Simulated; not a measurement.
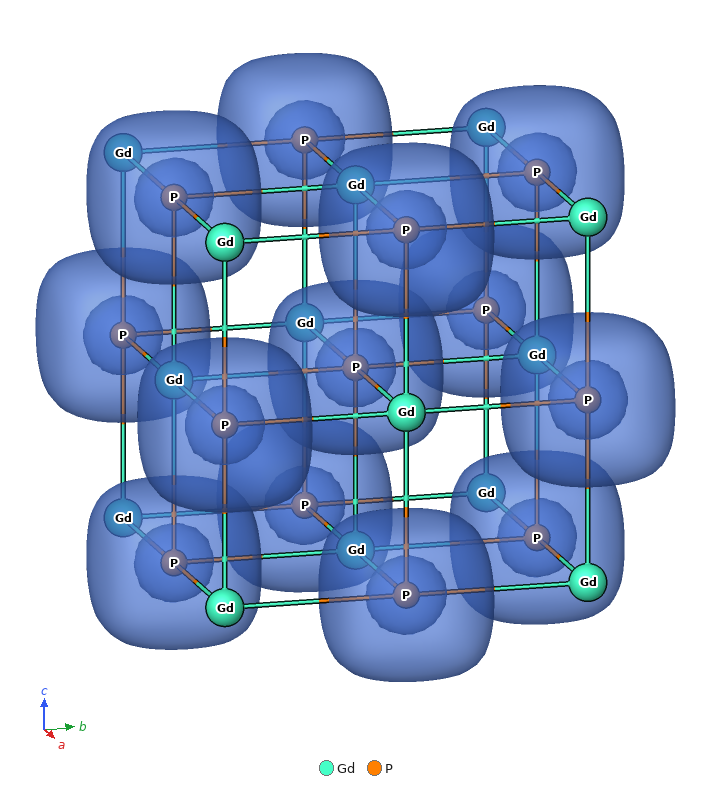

Figure 1: GdP. Isosurface of the electron localisation function at 0.6 (blue), seen slightly off an axis. Core shells and regions of very low density are left out. Sticks mark near contacts.

Space group Fm-3m; a cell that goes back to a database of computed crystals (as listed there, or changed since), not necessarily the ambient phase; computed pressure about 5 GPa in this cell; spin-polarised.

All numbers below come from Kohn-Sham DFT of a periodic cell, PBE, built-in PAW.

In a PAW calculation such maps are meaningful between the atoms, not at the nuclei.

### Where are the electrons localised?

The surface consists of four regions wrapped around P (the valence shell of each), counted in one cell of 8 atoms. Any copies at cell faces, edges or corners count once. Along the contacts the grid gives the following. Gd–P (2.81 Å): the ELF peaks at about 0.85 in the valence shell of P, 0.9 Å from its nucleus, and drops to about 0.20 between the two atoms.

### Which magnetic arrangement did the calculation end in?

Parallel moments, as they must be, since the calculation's own cell holds one magnetic site; site moments Gd: +6.9 μB (×4) in one cell of 8 atoms, with smaller moments on P (up to −0.08 μB).

Cost: the PBE single point behind this (2 atoms in its input) took 3.8 s of wall time on 2 threads of Arm Neoverse V1, with a peak memory of 0.37 GiB. Launch command: `dft run input.yaml --threads 2 --pin off --max-ram 5120MiB --backend cpu --events-out ev --progress --plain --runs-dir out`. The host was shared, and the program was a development build.
